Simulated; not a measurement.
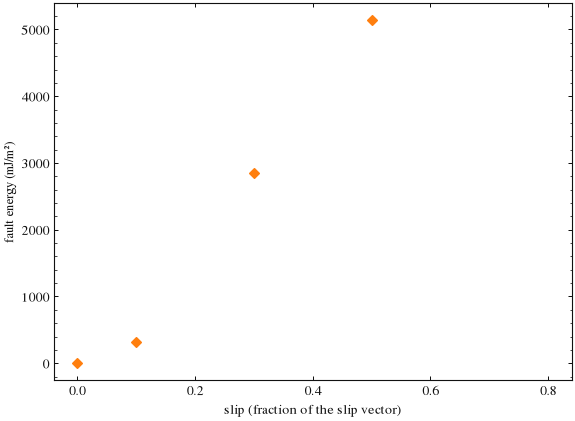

The plot gives the computed fault energy against slip for TaAl₃, space group I4/mmm (No. 139).

Starting cell:
```xyz
16
Lattice="-3.8592 0.0000 0.0000 0.0000 -3.8592 0.0000 0.0000 0.0000 17.1299" Properties=species:S:1:pos:R:3 pbc="T T T"
Ta    0.0000    0.0000    3.2118
Ta   -1.9296   -1.9296   16.0592
Ta    0.0000    0.0000   11.7768
Ta   -1.9296   -1.9296    7.4943
Al   -1.9296   -1.9296    3.2118
Al    0.0000    0.0000   16.0592
Al   -1.9296   -1.9296   11.7768
Al    0.0000    0.0000    7.4943
Al   -1.9296    0.0000    5.3531
Al   -3.8592   -1.9296    1.0706
Al   -1.9296    0.0000   13.9180
Al    0.0000   -1.9296    9.6355
Al    0.0000   -1.9296    5.3531
Al   -1.9296   -3.8592    1.0706
Al    0.0000   -1.9296   13.9180
Al   -1.9296    0.0000    9.6355
```

Computed with an electronic-structure code: rigid slide of a crystal across a plane by tilting cell vector c, one fault a cell, unrelaxed, by plane-wave density functional theory with PAW datasets, free energies less that of the undisturbed cell; scalar-relativistic. Level: PBE, no spin polarisation.

```json
{"setting": "wave cutoff", "value": "420 eV"}
{"setting": "k mesh", "value": "12×12×3"}
{"setting": "occupations", "value": "Gaussian"}
{"setting": "smearing width", "value": "0.15 eV"}
{"setting": "k shift", "value": "(0, 0, 0) (mesh steps)"}
{"setting": "start", "value": "relaxed"}
{"setting": "height of the cut", "value": "0 (fraction of cell vector c)"}
{"setting": "slip vector", "value": "(1, 0) (multiples of cell vectors a and b)"}
```

The points at slip 0.6 and 0.8 follow from computed ones by symmetry.

The points at slip 0.2, 0.4, 0.6 and 0.8 are left out of the plot. What values does the calculation give there?

```csv
slip (fraction of the slip vector),fault energy (mJ/m²)
0.2,1293.6
0.4,4439.8
0.6,4439.8
0.8,1293.6
```

Time and hardware: 6 of the runs behind this (PBE single point; inputs of 16 atoms) took 35 s to 2.2 min of wall time each (median 92 s), on 2 threads of Arm Neoverse V1. Launch command: `dft run input.yaml --threads 2 --pin off --max-ram 5120MiB --backend cpu --events-out ev --progress --plain --runs-dir out`. The hosts were shared with other jobs. The program was a development build.
